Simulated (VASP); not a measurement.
## A series of single points on Ti

System: Ti (2 atoms in the cell).
Method: Kohn-Sham DFT of a periodic cell, PBEsol, VASP PAW PBE potentials, recommended, no spin polarisation (VASP 6.6.1).

The 7 runs differ only in the geometry, by an even scaling of the cell at fixed fractional positions. The structure derives from an entry of the Crystallography Open Database.

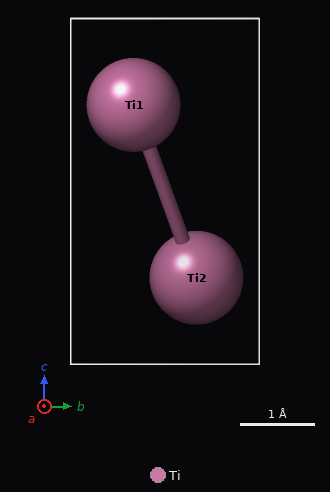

Figure 1. The structure of run 4 (ball-and-stick view of the cell of the calculation, along the a axis; atoms are numbered from 1 in the order of the input).

## INCAR of run 4
```
ALGO = Normal
EDIFF = 1E-7
ENCUT = 520
GGA = PS
ISIF = 2
ISMEAR = -1
LASPH = True
LCHARG = False
LREAL = False
LWAVE = False
NBANDS = 19
NELM = 80
PREC = Accurate
SIGMA = 0.05
```

## KPOINTS of run 4
```
k-points
0
Gamma
  10 10 6
```

## POSCAR of run 4
```
Ti
1.0
    2.9500000000      0.0000000000      0.0000000000
   -1.4750000000      2.5547749412      0.0000000000
    0.0000000000      0.0000000000      4.6800000000
Ti
2
Direct
    0.6666666667      0.3333333333      0.7500000000
    0.3333333333      0.6666666667      0.2500000000
```

Command:
```bash
cat potpaw_PBE.64/Ti_sv/POTCAR > POTCAR
mpirun -np 1 vasp_std > vasp.out
```

Run 6 differs from it as follows:
```diff
-    2.9500000000      0.0000000000      0.0000000000
-   -1.4750000000      2.5547749412      0.0000000000
-    0.0000000000      0.0000000000      4.6800000000
+    2.9888202413      0.0000000000      0.0000000000
+   -1.4944101206      2.5883942563      0.0000000000
+    0.0000000000      0.0000000000      4.7415860099
```

## Results, with one run withheld

```csv
run,volume per atom (Å³),"free energy per atom, from the lowest run given (meV)",pressure (GPa)
1,16.577,0.00,0.76
2,16.930,0.90,−1.68
3,17.283,6.93,−3.88
4,17.636,17.62,−5.90
5,17.988,32.57,−7.74
6,18.341,?,?
7,18.694,73.73,−10.94
```

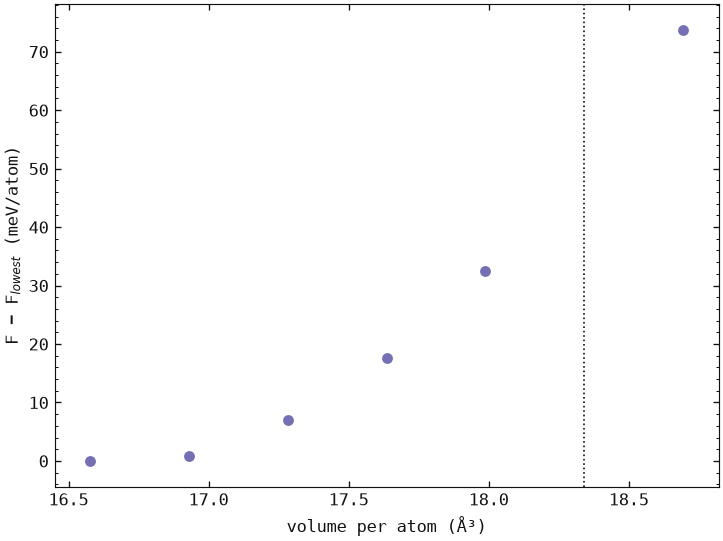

Figure 2. Free energy per atom of the runs given; the dotted line marks run 6.

Fit the runs given and predict run 6.

A cubic polynomial in V^(−2/3) (the Birch–Murnaghan form), fitted to the 6 runs given, misses them by at most 0.02 meV per atom. With x = V^(−2/3) − 0.14838 Å⁻², it reads F = 12.856 − 5605.1 x + 6.0132e+05 x² − 9.4205e+05 x³ (meV per atom). At run 6 it gives 51.38 meV per atom, and the run itself gives 51.39. The slope of the fit gives a pressure −dF/dV of −9.37 GPa there, and the run prints −9.42 GPa. The fit has its minimum at 16.694 Å³ per atom, where V d²F/dV² gives 118 GPa. Cell shape and fractional positions are held, so this is the stiffness under even scaling; the relaxed bulk modulus wasn't computed.

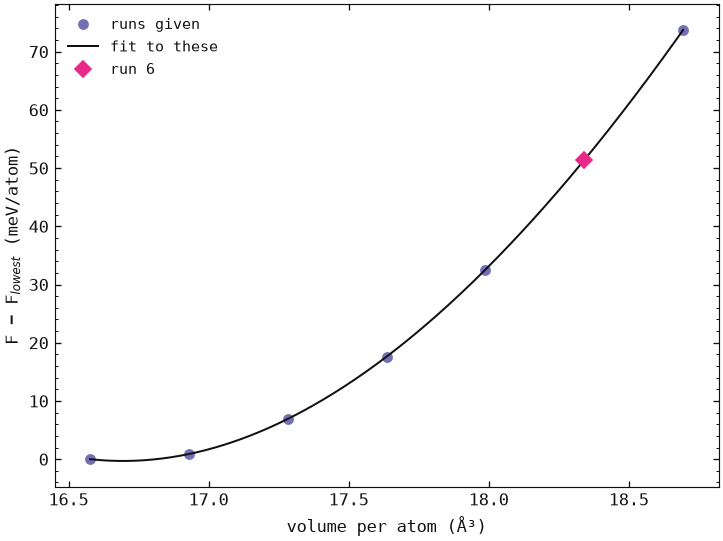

Figure 3. The fit and the withheld run.

## OSZICAR and lines of OUTCAR (run 6)
```
N       E                     dE             d eps       ncg     rms          rms(c)
DAV:   1     0.264238006329E+03    0.26424E+03   -0.12925E+04  2128   0.154E+03
DAV:   2     0.110029423205E+02   -0.25324E+03   -0.24926E+03  2205   0.441E+02
DAV:   3    -0.177918594380E+02   -0.28795E+02   -0.28479E+02  3966   0.123E+02
DAV:   4    -0.190702203151E+02   -0.12784E+01   -0.12768E+01  2443   0.266E+01
DAV:   5    -0.191322052716E+02   -0.61985E-01   -0.61979E-01  3216   0.425E+00    0.118E+01
DAV:   6    -0.165986472551E+02    0.25336E+01   -0.94424E+00  2459   0.299E+01    0.269E+00
DAV:   7    -0.165708505921E+02    0.27797E-01   -0.74477E-01  3198   0.598E+00    0.203E+00
DAV:   8    -0.165888561374E+02   -0.18006E-01   -0.19308E-01  2362   0.516E+00    0.646E-01
DAV:   9    -0.165812629954E+02    0.75931E-02   -0.46059E-02  2473   0.207E+00    0.704E-02
DAV:  10    -0.165816167715E+02   -0.35378E-03   -0.26864E-03  3066   0.301E-01    0.850E-02
DAV:  11    -0.165817055245E+02   -0.88753E-04   -0.17889E-04  2578   0.868E-02    0.342E-02
DAV:  12    -0.165816997935E+02    0.57309E-05   -0.36389E-05  2633   0.460E-02    0.852E-03
DAV:  13    -0.165816998210E+02   -0.27501E-07   -0.17160E-06  2453   0.123E-02    0.735E-04
DAV:  14    -0.165816998628E+02   -0.41795E-07   -0.16908E-07  1801   0.221E-03
   1 F= -.16581700E+02 E0= -.16571596E+02  d E =-.202087E-01
[... from OUTCAR:]
  free energy    TOTEN  =       -16.58169986 eV
  energy without entropy =      -16.56149115  energy(sigma->0) =      -16.57159550
 E-fermi :   7.6364     XC(G=0): -11.3772     alpha+bet :-15.3161
  free  energy   TOTEN  =       -16.5816998628 eV
  energy  without entropy=      -16.5614911464  energy(sigma->0) =      -16.57159550
```

Wall time of the runs with 2 atoms in the input: PBEsol equation of state (6 runs), 37 to 46 s each; PBEsol single point, 44 s. They ran on one MPI rank of Intel Xeon Platinum 8375C (Ice Lake). The times give a sense of scale, and aren't a controlled comparison. The hosts were shared, so the times are rough.
